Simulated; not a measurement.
## Run report: Zr$_{5}$N$_{4}$, geometry relaxation (part 2 of 2)

Continued. System: Zr$_{5}$N$_{4}$ (slab, 9 atoms in the cell). Method: DFT PBE, scalar-relativistic, plane waves, PAW, no spin polarisation; cutoff 420 eV, 12×12×1 k-mesh, Gaussian smearing of 0.1 eV. The structure derives from an entry of the Crystallography Open Database. It belongs to a series of runs on one base structure; here: (1 1 1) slab, atoms relaxed.

Geometry of the input (Å; fractional positions):
```
3.2489  0.0000  0.0000
-1.6245  2.8136  0.0000
0.0000  0.0000  25.6109
Zr 0.6667  0.3333  0.2928
N  0.0000  0.0000  0.3446
Zr 0.3333  0.6667  0.3964
N  0.6667  0.3333  0.4482
Zr 0.0000  0.0000  0.5000
N  0.3333  0.6667  0.5518
Zr 0.6667  0.3333  0.6036
N  0.0000  0.0000  0.6554
Zr 0.3333  0.6667  0.7072
```

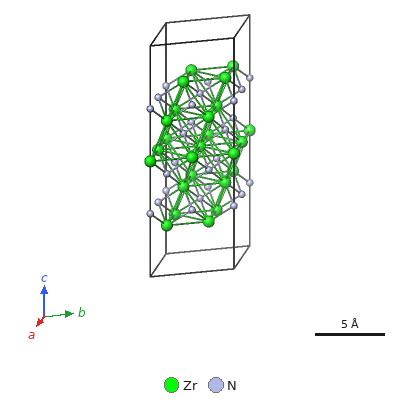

**Figure 1.** The geometry at step 3 of the log (ball-and-stick view of the 2 × 2 repeat of the cell, with the vacuum cut short, seen slightly off an axis).

```
WARN: The output density's exchange-correlation potential varies sharply where the density is thin. Do not read a vacuum level from v_tot or v_xc, or from such a field of the output density. On a cell that repeats whose density bears no net charge and no dipole along the vacuum's axis use v_es (v_loc + v_h of the components); under efield.dipole_correction with no amplitude use v_es + v_field, which holds any external_charges[].barrier, or the levels of the report's work_function block, which leave it out; under a non-zero efield.amplitude the vacuum is tilted and has no level; on a cell that repeats and bears such a dipole with no correction it is tilted too, and efield.dipole_correction with no amplitude gives each side of its ramp a level where efield: is served; in a cell that repeats whose density bears a net charge (total_charge, or a fill off its count) it is curved and has none; of a slab under crystal.periodic whose density bears no net charge use v_es, which has a level on each side, short of where the two are joined; of another it falls or rises all the way out and has none; of a slab beside external_charges read slab_vacuum_level instead, which it has where they leave it neutral. The grid or the basis barely resolves most such structure, and the values can differ between equally converged runs; as a rule a tighter scf.convergence.dr2_threshold does not remove it. Where the density itself ripples (under the LDA too) a higher basis.ecutwfc lessens it. The files hold the spikes' plane waves up to the density's cutoff. Files: v_tot_of_output_density and the like, and their columns of v_z.tsv (output.write_potential); v_xc_of_output_density and the like, and their columns of v_comp_z.tsv (output.write_potential_components). Measured: with its Gaussian average of σ = 0.25 Å subtracted twice, the exchange-correlation potential is over 0.1 eV at 880 of the grid points where the equally averaged density (valence and model cores) is under 1e-3 e/Å³, and 0.427 eV at the most among them, at an averaged density of 1.6e-7 e/Å³. See output.write_potential in the manual, Limitations
SCF converged after 2 iterations
Free energy (F): -22467.003721 eV
Harris-Foulkes:  -22467.003721 eV  (|F-HF|=1.04e-8)
Internal energy: -22466.960348 eV  (E = F + TS)
E sigma→0 (E₀):  -22466.982034 eV
Entropy (-TS):   -0.043373 eV (-4.819 meV/atom)
Fermi energy:    6.629275 eV
Dipole field:    D = -0.000000 V/Å  (p = -0.000000 e·Å, saw-weighted, corrected)
Work function:   Φ+ = 4.3830 eV   Φ− = 4.3830 eV
Levels:          The Fermi level and band energies are counted from a zero that moves with the ramp; work functions are not
--- Per-component energies (eV) ---
  E_band       = -1038.175993
  E_kinetic    = 2197.756707
  E_local      = -75115.765255  (includes V_loc(G=0)·N_el)
  E_nonlocal   = 573.687097
  E_hartree    = 36524.658582
  E_xc         = -1055.487296
  E_vxc        = -1269.565845  (∫ρ·V_xc dr)
  E_paw        = -15275.736910  (= ΣΔE_a)
  E_vpaw       = -473.615889  (= ΣTr[D̂ρ^β])
  E_aug_tail   = 0.000486  (compensation charges beyond the density's cutoff)
  E_efield     = 0.000000  (sawtooth field / dipole correction)
  E_vefield    = 0.000000  (∫n·V_field dr)
  E_ewald      = 29683.926241
  E_smearing   = -0.043373  (= −TS)
  E_closure    = -0.000000  (closes the sum)
  Σ components = -22467.003721   (vs F -22467.003721, Δ=0.00e0)
--- Forces (eV/Å), atoms counted from 1 ---
  atom   1  Zr    -0.00000000     0.00000000    -0.00224550
  atom   2  N     -0.00000000    -0.00000000     0.01191362
  atom   3  Zr     0.00000000    -0.00000000    -0.00208665
  atom   4  N     -0.00000000    -0.00000000     0.01190482
  atom   5  Zr     0.00000000     0.00000000     0.00000015
  atom   6  N      0.00000000     0.00000000    -0.01190502
  atom   7  Zr    -0.00000000    -0.00000000     0.00208661
  atom   8  N     -0.00000000     0.00000000    -0.01191340
  atom   9  Zr     0.00000000    -0.00000000     0.00224550
  max |Σ_I F_I| component: 1.38e-7 eV/Å
--- Band table (eV; the first three rows and the last of 19) ---
  k-point 0: bands = ["-43.0036", "-42.8340", "-42.8225", "-42.5730", "-42.5729", "-21.6250", "-21.3543", "-21.0577", "-20.7421", "-20.7421", "-20.6339", "-20.5749", "-20.5749", "-20.5696", "-20.5696", "-20.5394", "-20.2405", "-20.2405", "-20.2405", "-20.2405", "-9.4147", "-8.9184", "-8.2693", "-7.6687", "-0.6987", "0.0680", "1.1485", "1.1485", "1.3493", "1.5627", "1.5627", "2.3670", "2.3670", "2.9683", "3.4831", "3.4831", "5.5228", "5.7207", "6.4086", "6.4620", "6.4620", "6.7379", "7.0499", "7.0499", "7.3057", "7.9335", "7.9335", "8.0155", "8.4395"]
  k-point 1: bands = ["-42.9969", "-42.8275", "-42.8166", "-42.5678", "-42.5677", "-21.5995", "-21.3411", "-21.0616", "-20.8024", "-20.7564", "-20.6801", "-20.6219", "-20.5881", "-20.5805", "-20.5780", "-20.5401", "-20.2900", "-20.2886", "-20.2505", "-20.2505", "-9.3081", "-8.8572", "-8.2731", "-7.7407", "-0.5471", "0.1355", "1.0645", "1.2038", "1.2439", "1.5967", "1.8129", "2.0249", "2.3550", "3.0739", "3.0891", "3.3603", "5.5819", "5.6500", "6.0942", "6.5536", "6.5937", "6.6337", "6.9862", "7.1750", "7.4504", "7.7605", "8.0715", "8.2442", "8.4422"]
  k-point 2: bands = ["-42.9786", "-42.8096", "-42.8006", "-42.5537", "-42.5536", "-21.5281", "-21.3130", "-21.0943", "-20.9488", "-20.8242", "-20.7951", "-20.7282", "-20.6242", "-20.6101", "-20.5834", "-20.5521", "-20.4182", "-20.4114", "-20.2777", "-20.2776", "-9.0258", "-8.7040", "-8.2930", "-7.9251", "-0.1640", "0.3328", "0.8578", "1.2258", "1.3288", "1.6655", "1.7019", "1.8157", "2.3149", "2.4509", "2.9441", "3.1220", "5.2573", "5.7398", "5.7813", "6.0239", "6.8912", "7.0202", "7.1098", "7.5572", "7.5721", "7.7569", "8.2750", "8.4896", "8.6311"]
  k-point 18: bands = ["-42.8901", "-42.7229", "-42.7229", "-42.4854", "-42.4854", "-21.4021", "-21.4021", "-21.3203", "-21.2162", "-21.1615", "-21.1615", "-20.9588", "-20.9588", "-20.9344", "-20.7565", "-20.7325", "-20.6276", "-20.6276", "-20.5876", "-20.5876", "-8.3156", "-8.3147", "-8.2212", "-8.2212", "0.5359", "0.5359", "0.5810", "1.1060", "1.1060", "1.7282", "1.7282", "1.7824", "1.7824", "1.7967", "1.8338", "1.8445", "6.2572", "6.2572", "6.5531", "6.6006", "7.3862", "7.3862", "7.8738", "8.2794", "8.2794", "8.8062", "9.0564", "9.0564", "9.8479"]
--- Relaxed structure (5 steps of the walk, 5 accepted, 0 SCFs on fresh bases) ---
  F+E_penalty+E_count = -22467.00372084 eV   max|allowed force component| = 1.191e-2 eV/Å
  atoms:
    - { symbol: Zr, position: [0.6666666666666667, 0.3333333333333333, 0.2952591829846679] }
    - { symbol: N, position: [-1.4935957266651374e-19, 2.1574360201180684e-30, 0.34437710836572916] }
    - { symbol: Zr, position: [0.3333333333333333, 0.6666666666666666, 0.3952343506809789] }
    - { symbol: N, position: [0.6666666666666667, 0.3333333333333333, 0.44817030190156687] }
    - { symbol: Zr, position: [-1.4228013339469467e-25, 5.257395124541537e-32, 0.4999999997561411] }
    - { symbol: N, position: [0.3333333333333333, 0.6666666666666666, 0.5518296989508547] }
    - { symbol: Zr, position: [0.6666666666666667, 0.3333333333333333, 0.6047656496378179] }
    - { symbol: N, position: [1.493589450066487e-19, -2.20418762095961e-30, 0.655622890558503] }
    - { symbol: Zr, position: [0.3333333333333333, 0.6666666666666666, 0.7047408171637413] }
```

Trajectory as extended XYZ (Å, eV, eV/Å), 5 frames, from step=1 to step=5:
```
9
Lattice="3.2489 0.0000 0.0000 -1.6245 2.8136 0.0000 0.0000 0.0000 25.6109" Properties=species:S:1:pos:R:3:forces:R:3 step=1 energy=-22466.94056
Zr    1.6245    0.9379    7.5000    0.0000   0.0000   0.6385
N     0.0000    0.0000    8.8264    0.0000   0.0000  -0.1070
Zr    0.0000    1.8758   10.1527    0.0000   0.0000  -0.7025
N     1.6245    0.9379   11.4791    0.0000   0.0000  -0.0337
Zr    0.0000    0.0000   12.8054    0.0000   0.0000   0.0000
N     0.0000    1.8758   14.1318    0.0000   0.0000   0.0337
Zr    1.6245    0.9379   15.4582    0.0000   0.0000   0.7025
N     0.0000    0.0000   16.7845    0.0000   0.0000   0.1070
Zr    0.0000    1.8758   18.1109    0.0000   0.0000  -0.6385
9
Lattice="3.2489 0.0000 0.0000 -1.6245 2.8136 0.0000 0.0000 0.0000 25.6109" Properties=species:S:1:pos:R:3:forces:R:3 step=2 energy=-22466.95138
Zr    1.6245    0.9379    7.6073    0.0000   0.0000  -0.5063
N     0.0000    0.0000    8.8445    0.0000   0.0000  -0.1637
Zr    0.0000    1.8758   10.0984    0.0000   0.0000   0.6440
N     1.6245    0.9379   11.4497    0.0000   0.0000   0.3725
Zr    0.0000    0.0000   12.8054    0.0000   0.0000   0.0000
N     0.0000    1.8758   14.1612    0.0000   0.0000  -0.3725
Zr    1.6245    0.9379   15.5125    0.0000   0.0000  -0.6440
N     0.0000    0.0000   16.7664    0.0000   0.0000   0.1637
Zr    0.0000    1.8758   18.0036    0.0000   0.0000   0.5063
9
Lattice="3.2489 0.0000 0.0000 -1.6245 2.8136 0.0000 0.0000 0.0000 25.6109" Properties=species:S:1:pos:R:3:forces:R:3 step=3 energy=-22467.00173
Zr    1.6245    0.9379    7.5599    0.0000   0.0000   0.0445
N     0.0000    0.0000    8.8320    0.0000   0.0000  -0.1004
Zr    0.0000    1.8758   10.1232    0.0000   0.0000   0.0053
N     1.6245    0.9379   11.4704    0.0000   0.0000   0.0994
Zr    0.0000    0.0000   12.8054    0.0000   0.0000   0.0000
N     0.0000    1.8758   14.1404    0.0000   0.0000  -0.0994
Zr    1.6245    0.9379   15.4877    0.0000   0.0000  -0.0053
N     0.0000    0.0000   16.7789    0.0000   0.0000   0.1004
Zr    0.0000    1.8758   18.0510    0.0000   0.0000  -0.0445
9
Lattice="3.2489 0.0000 0.0000 -1.6245 2.8136 0.0000 0.0000 0.0000 25.6109" Properties=species:S:1:pos:R:3:forces:R:3 step=4 energy=-22467.00372
Zr    1.6245    0.9379    7.5619    0.0000   0.0000  -0.0023
N     0.0000    0.0000    8.8198    0.0000   0.0000   0.0120
Zr    0.0000    1.8758   10.1223    0.0000   0.0000  -0.0021
N     1.6245    0.9379   11.4780    0.0000   0.0000   0.0118
Zr    0.0000    0.0000   12.8054    0.0000   0.0000   0.0000
N     0.0000    1.8758   14.1329    0.0000   0.0000  -0.0118
Zr    1.6245    0.9379   15.4886    0.0000   0.0000   0.0021
N     0.0000    0.0000   16.7911    0.0000   0.0000  -0.0120
Zr    0.0000    1.8758   18.0490    0.0000   0.0000   0.0023
9
Lattice="3.2489 0.0000 0.0000 -1.6245 2.8136 0.0000 0.0000 0.0000 25.6109" Properties=species:S:1:pos:R:3:forces:R:3 step=5 energy=-22467.00372
Zr    1.6245    0.9379    7.5619    0.0000   0.0000  -0.0022
N     0.0000    0.0000    8.8198    0.0000   0.0000   0.0119
Zr    0.0000    1.8758   10.1223    0.0000   0.0000  -0.0021
N     1.6245    0.9379   11.4780    0.0000   0.0000   0.0119
Zr    0.0000    0.0000   12.8054    0.0000   0.0000   0.0000
N     0.0000    1.8758   14.1329    0.0000   0.0000  -0.0119
Zr    1.6245    0.9379   15.4886    0.0000   0.0000   0.0021
N     0.0000    0.0000   16.7911    0.0000   0.0000  -0.0119
Zr    0.0000    1.8758   18.0490    0.0000   0.0000   0.0022
```

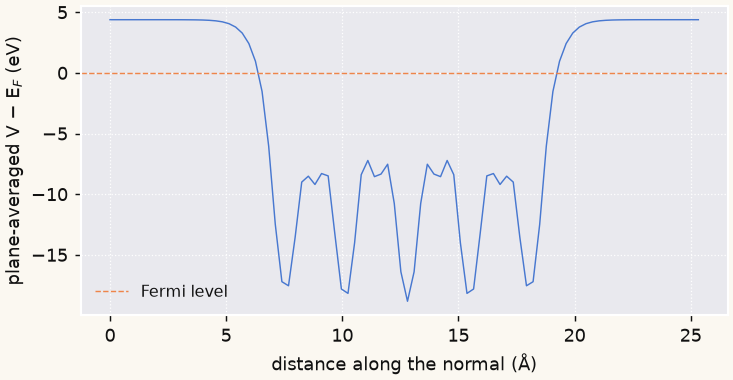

**Figure 2.** Plane average of the electrostatic potential energy of an electron across the cell, from the Fermi level. The vacuum level lies 4.38 eV above the Fermi level.

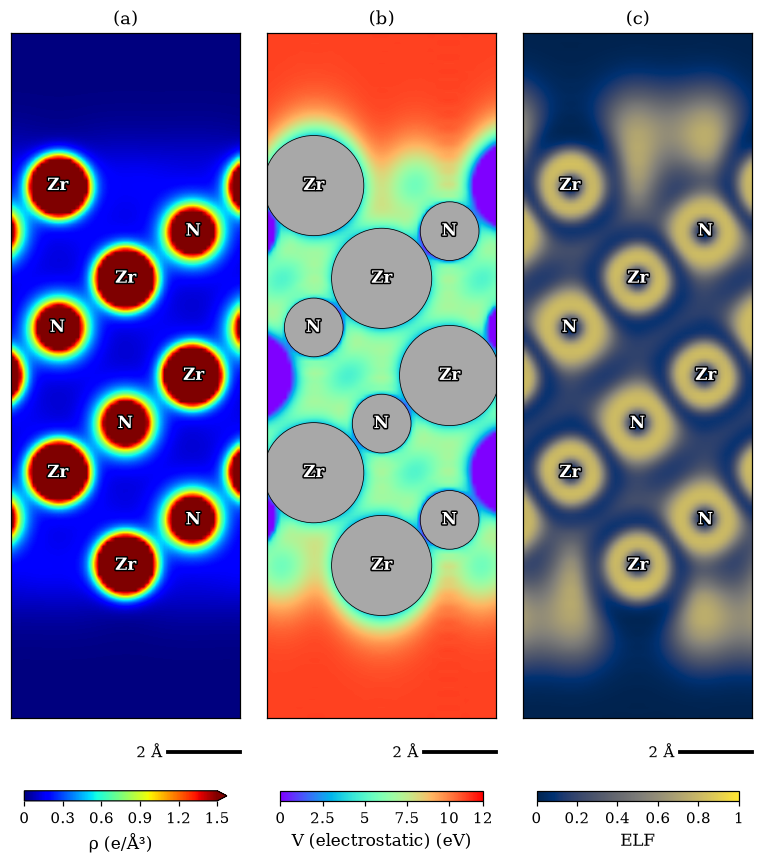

**Figure 3.** (a) valence electron density; (b) electrostatic potential energy of an electron; (c) electron localisation function on the (110) plane of the calculation cell, a cut from vacuum to vacuum. Grey discs, where drawn, cover atomic cores. The section cuts through Zr and N sites. Zr–N (2.26 Å): ρ at the midpoint is about 0.5 e/Å³; the ELF peaks at about 0.80 in the valence shell of N, 0.6 Å from its nucleus, and drops to about 0.20 between the two atoms (no shared pair; the contact is polar). Zr–Zr (3.17 Å): ρ at the midpoint is about 0.18 e/Å³; the ELF is about 0.15 at the midpoint (no localised pair between them). Zr–N (2.31 Å): the density is about 0.43 e/Å³ at the midpoint; the ELF peaks at about 0.80 in the valence shell of N, 0.7 Å from its nucleus, and drops to about 0.15 between the two atoms (a polar contact without a shared pair, in a metal). Zr–Zr (3.27 Å): ρ at the midpoint is about 0.16 e/Å³; the ELF is about 0.15 at the midpoint (no localised pair between them). The density dies away to nearly zero in the vacuum. The strong features right at Zr lie inside the PAW spheres (semicore, d or f shells) and say nothing about bonding. The plotted fields are those of the smooth pseudo-waves, so they aren't physical inside the PAW spheres.

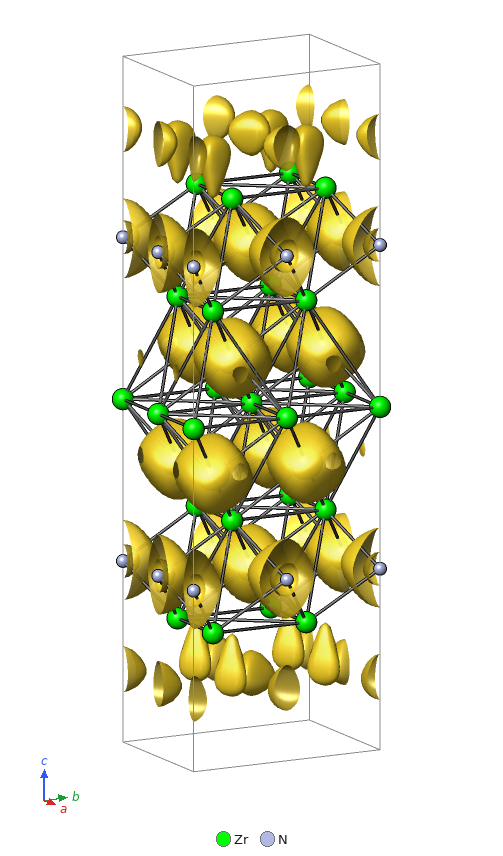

**Figure 4.** Isosurface of the ELF at 0.65 (yellow), seen slightly off an axis. Only the valence region is drawn (cores and ρ < 0.01 e/Å³ removed). Sticks mark near contacts. Values along some short contacts: Zr–N (2.26 Å): the ELF peaks at about 0.80 in the valence shell of N, 0.6 Å from its nucleus, and drops to about 0.20 between the two atoms (a polar contact without a shared pair, in a metal). Zr–Zr (3.17 Å): the ELF is about 0.15 at the midpoint (no shared electron pair).

Results in brief:

- outcome: converged
- electrons treated: 80
- free energy: −22467.0037 eV
- work function, top face: 4.38 eV
- work function, bottom face: 4.38 eV
- Fermi energy: 6.629 eV
- gap on the k-point mesh: none (metallic)
- final volume: 234.12 Å³
- work function (upper face): 4.38 eV
- largest force (length of the vector) at the end: 0.012 eV/Å
- hardware: 1 thread of Intel Xeon @ 2.50GHz (Skylake/Cascade Lake), 32 GiB of memory available, shared host
- wall time: 2.3 min
- peak memory: 0.58 GiB

Remarks:

The program warns: the exchange-correlation potential is rough where the density is thin.
